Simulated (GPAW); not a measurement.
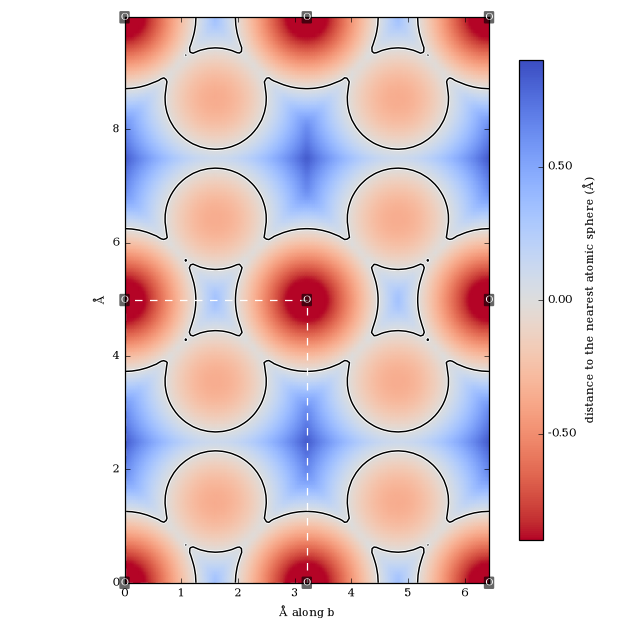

Map of the distance to the nearest atomic sphere in Ag$_{2}$O (P-3m1, No. 164), computed on the section x = 0.000 (parallel to b and c; the dashed line is one cell). The black line marks the spheres' surfaces; positive values are empty space; unlabelled circles belong to atoms above or below the section.

Atoms are hard spheres with Shannon crystal radii (six-coordinate where tabulated): Ag 1.29 Å, O 1.26 Å.

The cell is taken from a cell listed in the Materials Project, as set up for an electronic-structure calculation.

```xyz
3
Lattice="3.2155 0.0000 0.0000 -1.6077 2.7847 0.0000 0.0000 0.0000 4.9885" Properties=species:S:1:pos:R:3 pbc="T T T"
Ag    0.0000    1.8565    3.5549
Ag    1.6077    0.9282    1.4336
O     0.0000    0.0000    0.0000
```

Q: Where is the largest hole in this section, and how large is it?

A: At 0.000, 0.000, 0.500 (fractional), where the distance reaches 0.85 Å; it is enclosed by 6 Ag (then 2 O) in an octahedral arrangement. It is the largest hole of the crystal.

Q: How much of the crystal lies outside the spheres?

A: About 42 % of the cell's volume, and 37 % of this section's area.

Q: What can pass through?

A: The largest sphere that fits anywhere has a diameter of 1.70 Å; the largest that can travel through the crystal, about 0.9 Å.

A run of the PBE single point behind this (3 atoms in its input) took 92 s on one thread of Arm Neoverse V2. The host was shared with other jobs, which can slow a run.
